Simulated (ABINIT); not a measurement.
## Geometry relaxation of C (part 3 of 3)

The same run, continued: C (P6₃/mmc, 4 atoms in the cell); Kohn-Sham DFT of a periodic cell, r2SCAN, JTH PAW PBE v2.0, no spin polarisation (ABINIT 10.8.3); cutoff 625.86 eV, 12×12×7 k-mesh, fermi-dirac of 0.05 eV. The structure derives from an entry of the Crystallography Open Database.

What the program printed, continued:
```
 Difference of energy with previous step (new-old):
           Absolute (Ha)=-5.52250E-05
           Relative     =-2.48014E-06

--- Iteration: ( 5/60) Internal Cycle: (1/1)
--------------------------------------------------------------------------------

---SELF-CONSISTENT-FIELD CONVERGENCE--------------------------------------------

--- !BeginCycle
iteration_state: {dtset: 1, itime: 5, icycle: 1, }
solver: {iscf: 17, nstep: 100, nline: 4, wfoptalg: 10, }
tolerances: {tolvrs: 1.00E-07, }
...

     iter   Etot(hartree)      deltaE(h)  residm     nres2
 ETOT  1  -22.266928593645    -2.227E+01 8.409E-03 3.546E-03
 ETOT  2  -22.266927236175     1.357E-06 1.450E-06 4.098E-04
 ETOT  3  -22.266927013983     2.222E-07 1.048E-06 2.716E-05
 ETOT  4  -22.266927000544     1.344E-08 5.834E-07 7.589E-07
 ETOT  5  -22.266926999273     1.271E-09 3.889E-07 1.390E-08

 At SCF step    5       nres2   =  1.39E-08 < tolvrs=  1.00E-07 =>converged.

Result for kinetic energy density :

--------------------------------------------------------------------------------
 Total kinetic energy density [Ha/Bohr^3]
)     Maximum=    8.0801E-01  at reduced coord.    0.6875    0.3438    0.9444
)     Minimum=    1.1829E-02  at reduced coord.    0.0000    0.0000    0.2407
   Integrated=    1.3793E+01
--------------------------------------------------------------------------------

 Cartesian components of stress tensor (hartree/bohr^3)
  sigma(1 1)=  2.07580699E-06  sigma(3 2)=  0.00000000E+00
  sigma(2 2)=  2.07580657E-06  sigma(3 1)=  0.00000000E+00
  sigma(3 3)=  1.94852185E-06  sigma(2 1)=  0.00000000E+00

--- !ResultsGS
iteration_state: {dtset: 1, itime: 5, icycle: 1, }
comment   : Summary of ground state results
lattice_vectors:
- [  4.7445432,   0.0000000,   0.0000000, ]
- [ -2.3722716,   4.1088949,   0.0000000, ]
- [  0.0000000,   0.0000000,   7.8978091, ]
lattice_lengths: [   4.74454,    4.74454,    7.89781, ]
lattice_angles: [ 90.000,  90.000, 120.000, ] # degrees, (23, 13, 12)
lattice_volume:   1.5396644E+02
convergence: {deltae:  1.271E-09, res2:  1.390E-08, residm:  3.889E-07, diffor: null, }
etotal    :  -2.22669270E+01
entropy   :   0.00000000E+00
fermie    :   4.28923602E-01
cartesian_stress_tensor: # hartree/bohr^3
- [  2.07580699E-06,   0.00000000E+00,   0.00000000E+00, ]
- [  0.00000000E+00,   2.07580657E-06,   0.00000000E+00, ]
- [  0.00000000E+00,   0.00000000E+00,   1.94852185E-06, ]
pressure_GPa:  -5.9824E-02
xred      :
- [  6.6667E-01,   3.3333E-01,   9.3738E-01,  C]
- [  3.3333E-01,   6.6667E-01,   4.3738E-01,  C]
- [  6.6667E-01,   3.3333E-01,   5.6262E-01,  C]
- [  3.3333E-01,   6.6667E-01,   6.2619E-02,  C]
cartesian_forces: # hartree/bohr
- [  1.81607888E-27,  -3.14554089E-27,   1.14975907E-05, ]
- [  2.36090254E-26,   1.57277045E-26,   1.14975907E-05, ]
- [ -1.27125522E-26,   1.15336499E-26,  -1.14975907E-05, ]
- [ -1.27125522E-26,  -2.41158135E-26,  -1.14975907E-05, ]
force_length_stats: {min:   1.14975907E-05, max:   1.14975907E-05, mean:   1.14975907E-05, }
...

 Integrated electronic density in atomic spheres:
 ------------------------------------------------
 Atom  Sphere_radius  Integrated_density
    1        1.50737          2.66594144
    2        1.50737          2.66594144
    3        1.50737          2.66594144
    4        1.50737          2.66594144

---OUTPUT-----------------------------------------------------------------------

 Cartesian coordinates (xcart) [bohr]
  2.37227160280141E+00  1.36963164849291E+00  7.40325731931488E+00
 -2.24228494886444E-17  2.73926329698582E+00  3.45435277192624E+00
  2.37227160280141E+00  1.36963164849291E+00  4.44345632285105E+00
 -2.24228494886444E-17  2.73926329698582E+00  4.94551775462405E-01
 Reduced coordinates (xred)
  6.66666666666666E-01  3.33333333333333E-01  9.37381143361715E-01
  3.33333333333333E-01  6.66666666666666E-01  4.37381143361715E-01
  6.66666666666666E-01  3.33333333333333E-01  5.62618856638285E-01
  3.33333333333333E-01  6.66666666666666E-01  6.26188566382853E-02
 Cartesian forces (fcart) [Ha/bohr]; max,rms= 1.14976E-05 6.63814E-06 (free atoms)
  1.81607888066419E-27 -3.14554089180667E-27  1.14975906996978E-05
  2.36090254486344E-26  1.57277044590333E-26  1.14975906996978E-05
 -1.27125521646493E-26  1.15336499366244E-26 -1.14975906996978E-05
 -1.27125521646493E-26 -2.41158135038511E-26 -1.14975906996978E-05
 Gradient of E wrt nuclear positions in reduced coordinates (gred)
 -8.61646471409403E-27  1.72329294281881E-26 -9.08057763961001E-05
 -1.12014041283222E-25 -8.61646471409403E-27 -9.08057763961001E-05
  6.03152529986583E-26 -7.75481824268463E-26  9.08057763961001E-05
  6.03152529986583E-26  6.89317177127523E-26  9.08057763961001E-05
 Scale of Primitive Cell (acell) [bohr]
  4.74454320560282E+00  4.74454320566676E+00  7.89780909477729E+00
 Real space primitive translations (rprimd) [bohr]
  4.74454320560282E+00  0.00000000000000E+00  0.00000000000000E+00
 -2.37227160280141E+00  4.10889494547873E+00  0.00000000000000E+00
  0.00000000000000E+00  0.00000000000000E+00  7.89780909477729E+00
 Unitary Cell Volume (ucvol) [Bohr^3]=  1.53966442485266E+02
 Angles (23,13,12)= [degrees]
  9.00000000000000E+01  9.00000000000000E+01  1.19999999999554E+02
 Lengths [Bohr]
  4.74454320560282E+00  4.74454320566676E+00  7.89780909477729E+00
 Stress tensor in cartesian coordinates (strten) [Ha/bohr^3]
  2.07580699417183E-06  0.00000000000000E+00  0.00000000000000E+00
  0.00000000000000E+00  2.07580656969193E-06  0.00000000000000E+00
  0.00000000000000E+00  0.00000000000000E+00  1.94852184985661E-06
 Total energy (etotal) [Ha]= -2.22669269992726E+01

 Difference of energy with previous step (new-old):
           Absolute (Ha)=-2.34785E-05
           Relative     =-1.05441E-06

 At Broyd/MD step   5, gradients are converged :
  max grad (force/stress) = 2.0758E-04 < tolmxf= 5.0000E-04 ha/bohr (free atoms)

================================================================================

 ----iterations are completed or convergence reached----

 Mean square residual over all n,k,spin=   10.622E-10; max=  38.893E-08
 reduced coordinates (array xred) for    4 atoms
       0.666666666667      0.333333333333      0.937381143362
       0.333333333333      0.666666666667      0.437381143362
       0.666666666667      0.333333333333      0.562618856638
       0.333333333333      0.666666666667      0.062618856638
 rms dE/dt=  5.2427E-05; max dE/dt=  9.0806E-05; dE/dt below (all hartree)
    1       0.000000000000     -0.000000000000     -0.000090805776
    2      -0.000000000000     -0.000000000000     -0.000090805776
    3       0.000000000000     -0.000000000000      0.000090805776
    4       0.000000000000      0.000000000000      0.000090805776

 cartesian coordinates (angstrom) at end:
    1      1.25535206942319     0.72477785522226     3.91763505717450
    2     -0.00000000000000     1.44955571044452     1.82796476408286
    3      1.25535206942319     0.72477785522226     2.35137582210042
    4     -0.00000000000000     1.44955571044452     0.26170552900878

 cartesian forces (hartree/bohr) at end:
    1      0.00000000000000    -0.00000000000000     0.00001149759070
    2      0.00000000000000     0.00000000000000     0.00001149759070
    3     -0.00000000000000     0.00000000000000    -0.00001149759070
    4     -0.00000000000000    -0.00000000000000    -0.00001149759070
 frms,max,avg= 6.6381371E-06 1.1497591E-05   0.000E+00  0.000E+00  0.000E+00 h/b

 cartesian forces (eV/Angstrom) at end:
    1      0.00000000000000    -0.00000000000000     0.00059122988518
    2      0.00000000000000     0.00000000000000     0.00059122988518
    3     -0.00000000000000     0.00000000000000    -0.00059122988518
    4     -0.00000000000000    -0.00000000000000    -0.00059122988518
 frms,max,avg= 3.4134673E-04 5.9122989E-04   0.000E+00  0.000E+00  0.000E+00 e/A
 length scales=  4.744543205603  4.744543205667  7.897809094777 bohr
              =  2.510704138846  2.510704138880  4.179340586183 angstroms
 Fermi (or HOMO) energy (hartree) =   0.42892   Average Vxc (hartree)=  -0.52378
 Eigenvalues (hartree) for nkpt=  76  k points:
 kpt#   1, nband= 12, wtk=  0.00099, kpt=  0.0000  0.0000  0.0000 (reduced coord)
  -0.45895   -0.24938   -0.14103    0.26399    0.26399    0.36569    0.38284    0.38284
   0.57475    0.57475    0.58841    0.68882
      occupation numbers for kpt#   1
   2.00000    2.00000    2.00000    2.00000    2.00000    2.00000    2.00000    2.00000
   0.00000    0.00000    0.00000    0.00000
 prteigrs : prtvol=0 or 1, do not print more k-points.

 Fermi (or HOMO) energy (eV) =  11.67161   Average Vxc (eV)= -14.25285
 Eigenvalues (   eV  ) for nkpt=  76  k points:
 kpt#   1, nband= 12, wtk=  0.00099, kpt=  0.0000  0.0000  0.0000 (reduced coord)
 -12.48854   -6.78586   -3.83751    7.18358    7.18358    9.95102   10.41751   10.41751
  15.63970   15.63970   16.01135   18.74375
 prteigrs : prtvol=0 or 1, do not print more k-points.

--- !EnergyTerms
iteration_state     : {dtset: 1, itime: 5, icycle: 1, }
comment             : Components of total free energy in Hartree
kinetic             :  1.37934129620259E+01
hartree             :  1.97700166986339E+00
xc                  : -8.36738553128235E+00
Ewald energy        : -2.54921460863502E+01
psp_core            :  1.81827520322764E+00
local_psp           : -9.40315635888798E+00
PAW spherical_terms :  3.40707116703155E+00
internal            : -2.22669269743720E+01
'-kT*entropy'       : -1.15883060736798E-15
total_energy        : -2.22669269743720E+01
total_energy_eV     : -6.05913950410691E+02
...

--- !EnergyTermsDC
iteration_state     : {dtset: 1, itime: 5, icycle: 1, }
comment             : '"Double-counting" decomposition of free energy'
band_energy         :  3.92394952800166E-01
Ewald energy        : -2.54921460863502E+01
psp_core            :  1.81827520322764E+00
xc_dc               : -9.64212352913435E-01
PAW spherical_terms :  1.97876128396322E+00
internal            : -2.22669269992726E+01
'-kT*entropy'       : -1.15883060736798E-15
total_energy_dc     : -2.22669269992726E+01
total_energy_dc_eV  : -6.05913951088269E+02
...

--- !EnergyTermsWithPAWCore
iteration_state     : {dtset: 1, itime: 5, icycle: 1, }
comment             : 'Components of total free energy, including PAW core contributions'
Total energy        : -1.52507468083520E+02
Total energy DC     : -1.52507468108420E+02
Total energy (eV)   : -4.14993961941728E+03
Total energy DC (eV): -4.14993962009486E+03
...

 rms coord change=  6.8622E-05   atom, delta coord (reduced):
     1        0.000000000000      0.000000000000     -0.000118856638
     2        0.000000000000      0.000000000000     -0.000118856638
     3        0.000000000000      0.000000000000      0.000118856638
     4        0.000000000000      0.000000000000      0.000118856638

 Cartesian components of stress tensor (hartree/bohr^3)
  sigma(1 1)=  2.07580699E-06  sigma(3 2)=  0.00000000E+00
  sigma(2 2)=  2.07580657E-06  sigma(3 1)=  0.00000000E+00
  sigma(3 3)=  1.94852185E-06  sigma(2 1)=  0.00000000E+00

-Cartesian components of stress tensor (GPa)         [Pressure= -5.9824E-02 GPa]
- sigma(1 1)=  6.10723503E-02  sigma(3 2)=  0.00000000E+00
- sigma(2 2)=  6.10723378E-02  sigma(3 1)=  0.00000000E+00
- sigma(3 3)=  5.73274920E-02  sigma(2 1)=  0.00000000E+00

== END DATASET(S) ==============================================================
================================================================================

 -outvars: echo values of variables after computation  --------
            acell      4.7445432056E+00  4.7445432057E+00  7.8978090948E+00 Bohr
           etotal     -2.2266926999E+01
            fcart      1.8160788807E-27 -3.1455408918E-27  1.1497590700E-05
                       2.3609025449E-26  1.5727704459E-26  1.1497590700E-05
                      -1.2712552165E-26  1.1533649937E-26 -1.1497590700E-05
                      -1.2712552165E-26 -2.4115813504E-26 -1.1497590700E-05
            rprim      1.0000000000E+00  0.0000000000E+00  0.0000000000E+00
                      -4.9999999999E-01  8.6602540379E-01  0.0000000000E+00
                       0.0000000000E+00  0.0000000000E+00  1.0000000000E+00
           strten      2.0758069942E-06  2.0758065697E-06  1.9485218499E-06
                       0.0000000000E+00  0.0000000000E+00  0.0000000000E+00
           xangst      1.2553520694E+00  7.2477785522E-01  3.9176350572E+00
                      -1.1865660945E-17  1.4495557104E+00  1.8279647641E+00
                       1.2553520694E+00  7.2477785522E-01  2.3513758221E+00
                      -1.1865660945E-17  1.4495557104E+00  2.6170552901E-01
             xred      6.6666666667E-01  3.3333333333E-01  9.3738114336E-01
                       3.3333333333E-01  6.6666666667E-01  4.3738114336E-01
                       6.6666666667E-01  3.3333333333E-01  5.6261885664E-01
                       3.3333333333E-01  6.6666666667E-01  6.2618856638E-02
 Calculation completed.
```

Trajectory as extended XYZ (Å, eV, eV/Å), 5 frames, from step=0 to step=4:
```
4
Lattice="2.5221 0.0000 0.0000 -1.2611 2.1842 0.0000 0.0000 0.0000 4.1186" Properties=species:S:1:pos:R:3:forces:R:3 step=0 energy=-605.90450
C     1.2611    0.7281    3.8612    0.0000   0.0000  -0.1777
C     0.0000    1.4561    1.8019    0.0000   0.0000  -0.1777
C     1.2611    0.7281    2.3167    0.0000   0.0000   0.1777
C     0.0000    1.4561    0.2574    0.0000   0.0000   0.1777
4
Lattice="2.5069 0.0000 0.0000 -1.2535 2.1711 0.0000 0.0000 0.0000 4.2036" Properties=species:S:1:pos:R:3:forces:R:3 step=1 energy=-605.90877
C     1.2535    0.7237    3.9390    0.0000   0.0000   0.0099
C     0.0000    1.4474    1.8372    0.0000   0.0000   0.0099
C     1.2535    0.7237    2.3664    0.0000   0.0000  -0.0099
C     0.0000    1.4474    0.2646    0.0000   0.0000  -0.0099
4
Lattice="2.5110 0.0000 0.0000 -1.2555 2.1746 0.0000 0.0000 0.0000 4.1783" Properties=species:S:1:pos:R:3:forces:R:3 step=2 energy=-605.91181
C     1.2555    0.7249    3.9126    0.0000   0.0000   0.2613
C     0.0000    1.4497    1.8234    0.0000   0.0000   0.2613
C     1.2555    0.7249    2.3549    0.0000   0.0000  -0.2613
C     0.0000    1.4497    0.2657    0.0000   0.0000  -0.2613
4
Lattice="2.5121 0.0000 0.0000 -1.2561 2.1756 0.0000 0.0000 0.0000 4.1707" Properties=species:S:1:pos:R:3:forces:R:3 step=3 energy=-605.91331
C     1.2561    0.7252    3.9106    0.0000   0.0000  -0.0761
C     0.0000    1.4504    1.8253    0.0000   0.0000  -0.0761
C     1.2561    0.7252    2.3454    0.0000   0.0000   0.0761
C     0.0000    1.4504    0.2601    0.0000   0.0000   0.0761
4
Lattice="2.5107 0.0000 0.0000 -1.2554 2.1743 0.0000 0.0000 0.0000 4.1793" Properties=species:S:1:pos:R:3:forces:R:3 step=4 energy=-605.91395
C     1.2554    0.7248    3.9176    0.0000   0.0000   0.0006
C     0.0000    1.4496    1.8280    0.0000   0.0000   0.0006
C     1.2554    0.7248    2.3514    0.0000   0.0000  -0.0006
C     0.0000    1.4496    0.2617    0.0000   0.0000  -0.0006
```

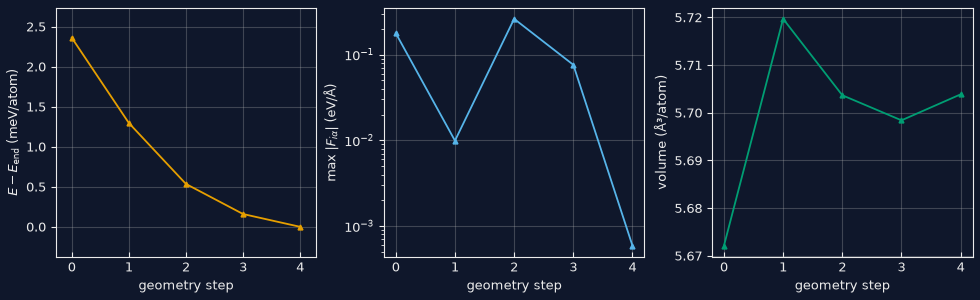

Progress of the relaxation, step by step (steps are counted from 0).

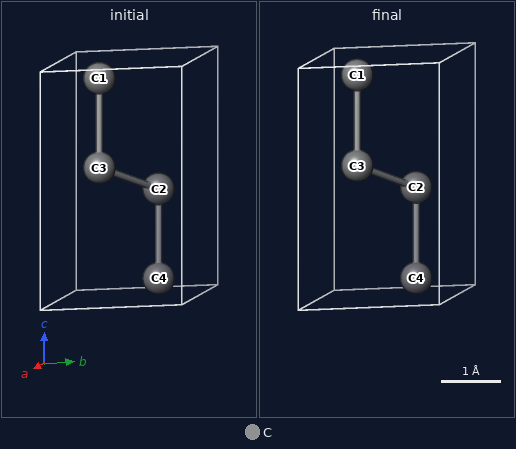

Before (left) and after (right) the relaxation, at one scale (ball-and-stick view of the cell of the calculation, seen slightly off an axis). No atom moves by more than 0.005 Å relative to the cell. Cell: a = b 2.522 → 2.511 Å (−0.5 %), c 4.119 → 4.179 Å (+1.5 %). Volume +0.6 %. Distances before and after: C1–C3 1.544 → 1.566 Å. The space group stays P6_3/mmc (No. 194). After 4 geometry steps the energy has fallen by 2.4 meV per atom. The largest force component goes from 0.18 to 0.00059 eV/Å. (Atoms are counted from 1 in the order of the input.)

The run was set up as follows.

Input file:
```
# Pseudopotentials
pp_dirpath "./"
pseudos "C.GGA_PBE-JTH.xml"

# Structure
acell 4.7660782589 4.7660782589 7.7830260169
rprim
     1.0000000000     0.0000000000     0.0000000000
    -0.5000000000     0.8660254038     0.0000000000
     0.0000000000     0.0000000000     1.0000000000
ntypat 1
znucl 6
natom 4
typat 1 1 1 1
xred
     0.6666666667     0.3333333333     0.9375000000
     0.3333333333     0.6666666667     0.4375000000
     0.6666666667     0.3333333333     0.5625000000
     0.3333333333     0.6666666667     0.0625000000
chkprim 0
chksymtnons 0
tolsym 1.0e-6

# Plane-wave basis
ecut 23.0
pawecutdg 45.0
pawovlp -1

# k points
kptopt 1
ngkpt 12 12 7
nshiftk 1
shiftk 0.0 0.0 0.0

# Exchange and correlation
ixc -497498
usekden 1
pawxcdev 0

# Bands and occupations
nband 12
occopt 3
tsmear 0.05 eV

# SCF cycle
nstep 100
tolvrs 1.0e-7

# Output
iomode 3
prtwf 0
prtden 0
prteig 0
prtebands 0
enunit 2

# Relaxation
ionmov 22
ntime 60
tolmxf 0.0005
optcell 2
dilatmx 1.08
ecutsm 0.5
```

Command:
```bash
mpirun --bind-to none -np 4 abinit run.abi > log 2>&1
```

Summary:

| quantity | value |
| --- | --- |
| outcome | converged |
| space group (tolerance 0.01 Å) | P6₃/mmc (194) |
| electrons treated | 16 |
| free energy | −605.9140 eV |
| Fermi energy | 11.672 eV |
| gap on the k-point mesh | 3.62 eV |
| pressure | −0.06 GPa |
| final volume | 22.82 Å³ |
| largest force (length of the vector) at the end | 0.001 eV/Å |
| final cell | a = 2.511 Å, b = 2.511 Å, c = 4.179 Å, α = 90.00°, β = 90.00°, γ = 120.00° |
| hardware | 4 threads of Arm Neoverse V2, 24 GiB of memory available, shared host |
